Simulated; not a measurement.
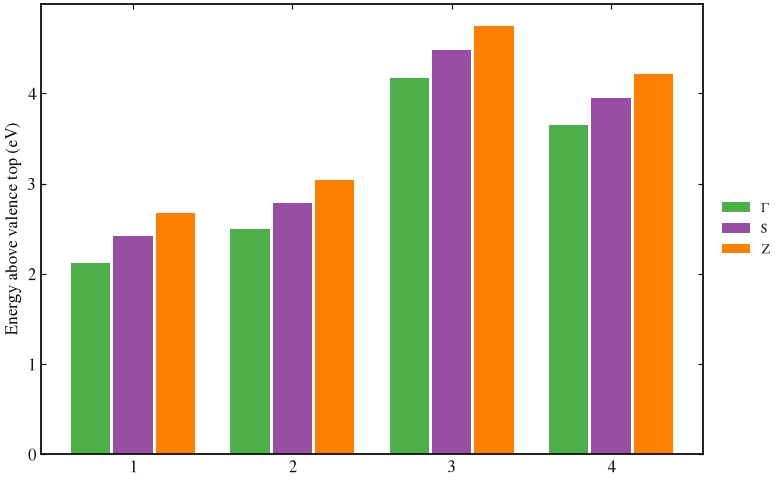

Lowest conduction level at each named k point, counted from the valence-band top at T, by several methods on one cell of KNbO3, space group Amm2, 5 atoms in the primitive cell, relaxed with r2SCAN; a = 3.97 Å, b = 4.05 Å, c = 4.05 Å, α = 89.74°, β = 90.00°, γ = 90.00°. All runs are without spin-orbit coupling and carry no moments. In reduced coordinates of the cell that was run, S is (0, 0, −0.5), Z is (−0.5, 0, 0) and T is (−0.5, −0.5, −0.5). The cell is at 4 GPa in PBE.

Q: Which column is which method? They are PBE0, PBE, dielectric-dependent PBE0 and r2SCAN.

A: 1 is PBE; 2 is r2SCAN; 3 is PBE0; 4 is dielectric-dependent PBE0.

| method | program | Γ (eV) | S (eV) | Z (eV) |
| --- | --- | --- | --- | --- |
| PBE | unnamed code | 2.12 | 2.42 | 2.67 |
| r2SCAN | unnamed code | 2.50 | 2.79 | 3.04 |
| dielectric-dependent PBE0 | unnamed code | 3.65 | 3.95 | 4.22 |
| PBE0 | unnamed code | 4.17 | 4.48 | 4.75 |

Q: Does PBE0 shift these levels rigidly from PBE?

A: The shifts are +2.05 eV at Γ, +2.06 eV at S and +2.08 eV at Z, and at points that aren't plotted +2.29 eV (Y), +2.30 eV (R), +2.44 eV (T), +2.29 eV (X) and +2.44 eV (A): over the named points that both runs hold, a spread of 0.39 eV on a mean of 2.24 eV, so one shift describes them only roughly.

Settings. PBE: built-in PAW set, 6×6×6 k mesh, 420 eV cutoff, Fermi-Dirac smearing of 0.02 eV. r2SCAN: built-in PAW set, 6×6×6 k mesh, 500 eV cutoff, fixed occupations. dielectric-dependent PBE0: built-in PAW set, 4×4×4 k mesh, 420 eV cutoff, fixed occupations. PBE0: built-in PAW set, 4×4×4 k mesh, 420 eV cutoff, fixed occupations.

These are four of the 7 methods that were run on this cell. r2SCAN, dielectric-dependent PBE0 and PBE0: the PAW data sets were made with another functional. LDA, GGA and most meta-GGA functionals understate gaps. In reduced coordinates of the cell that was run, Y is (0, −0.5, −0.5), R is (−0.5, 0, −0.5), T is (−0.5, −0.5, −0.5), X is (0, 0.498, −0.498) and A is (−0.5, 0.498, −0.498).
